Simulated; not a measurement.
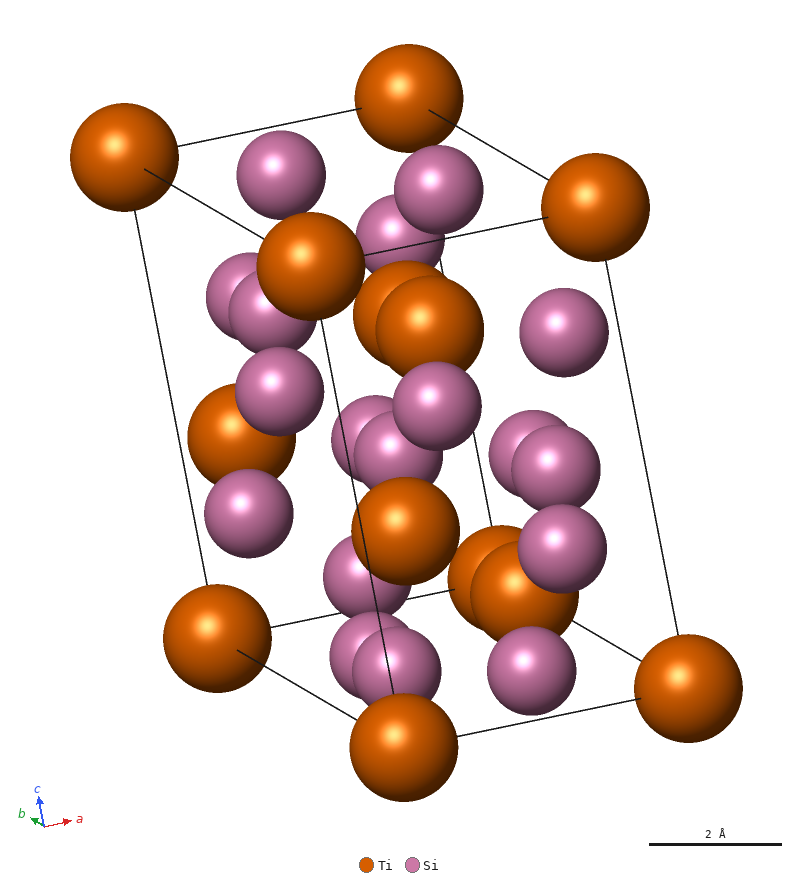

Spheres-only drawing of the structure, looking slightly off an axis. The unit cell is outlined; an atom on or near a face, edge or corner is repeated at each equivalent position.

TiSi₂, a = 4.97 Å, b = 7.72 Å, c = 7.72 Å, α = 60.10°, β = 82.86°, γ = 82.86°.

Setup: DFT PBE, scalar-relativistic, plane waves, PAW; a basis cut at 420 eV, k-points about 0.19 Å⁻¹ apart, Gaussian smearing of 0.1 eV, no spin polarisation.

Question: Is the electronic structure metallic or gapped?

Answer: No gap: in this calculation bands cross the Fermi level.

Question: Under what pressure is the structure?

Answer: The computed pressure is 2.0 GPa (compressed: it would expand). The stress isn't hydrostatic: its largest component is 23.0 GPa in size.

The structure was taken from a structure based on an entry of the Materials Project. The cell was then strained or its atoms displaced on purpose. The program was used for an electronic-structure calculation on it.

The PBE single point behind this (18 atoms in its input) took 6.3 s (wall time) on 8 threads of Intel Xeon 6975P-C (Granite Rapids), with a peak memory of 1.9 GiB. The host was shared, and the program was a development build.
